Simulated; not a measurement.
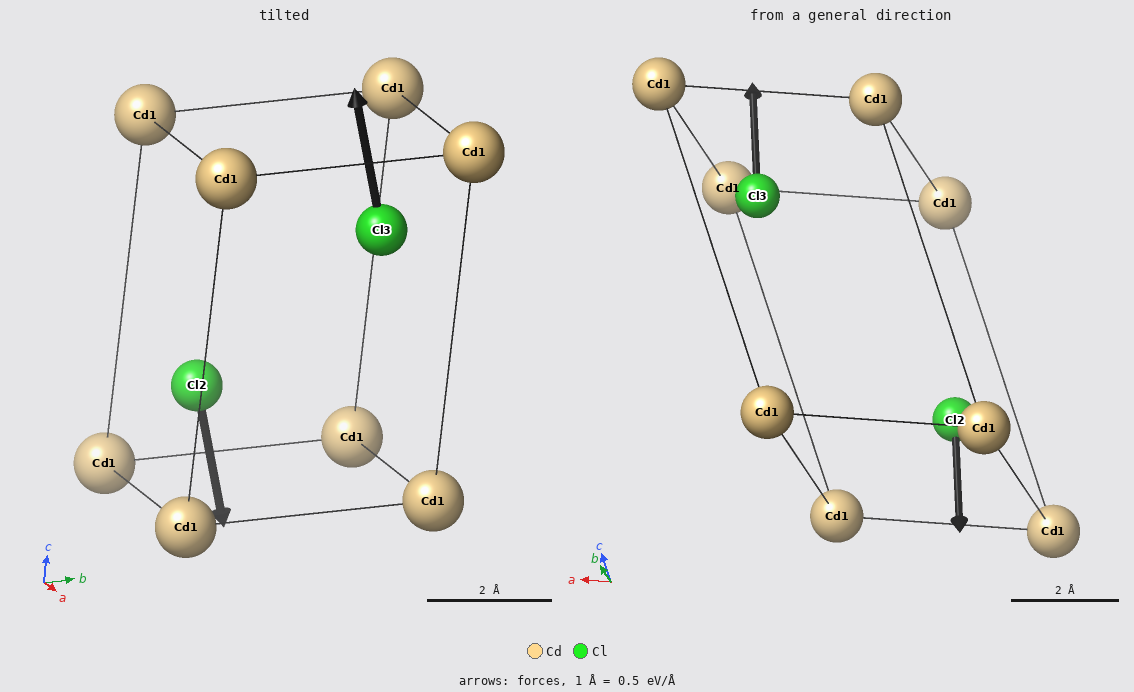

Spheres-only drawing of the structure, looking slightly off an axis and from a general direction. Atoms at the boundary of the cell (the run's own, in a reduced setting) (the box) are drawn once for each face, edge or corner they touch. The arrows are the computed forces on the atoms.

System: CdCl$_{2}$. Electronic-structure method: DFT PBE+D3(BJ), scalar-relativistic, plane waves, PAW. Parameters: E_cut = 420 eV, k-points about 0.20 Å⁻¹ apart, Gaussian smearing of 0.05 eV, no spin polarisation.

**Is the structure at a minimum of the energy?**

No. The atoms still feel forces of up to about 1 eV/Å, far above a usual threshold of 0.01 to 0.03 eV/Å.

**Which atom carries the strongest force?**

Cl2 and Cl3, about 1 eV/Å.

Its origin is a structure as deposited in the Crystallography Open Database. The cell was then strained or its atoms displaced on purpose. The program was used for an electronic-structure calculation on it.

Cost: the PBE+D3(BJ) single point behind this (3 atoms in its input) needed 2.5 s on one thread (processor not recorded). Command: `dft run input.yaml --threads 1 --pin off --max-ram 1228MiB --backend cpu --events-out ev --progress --plain --runs-dir out`. The program was a development build.
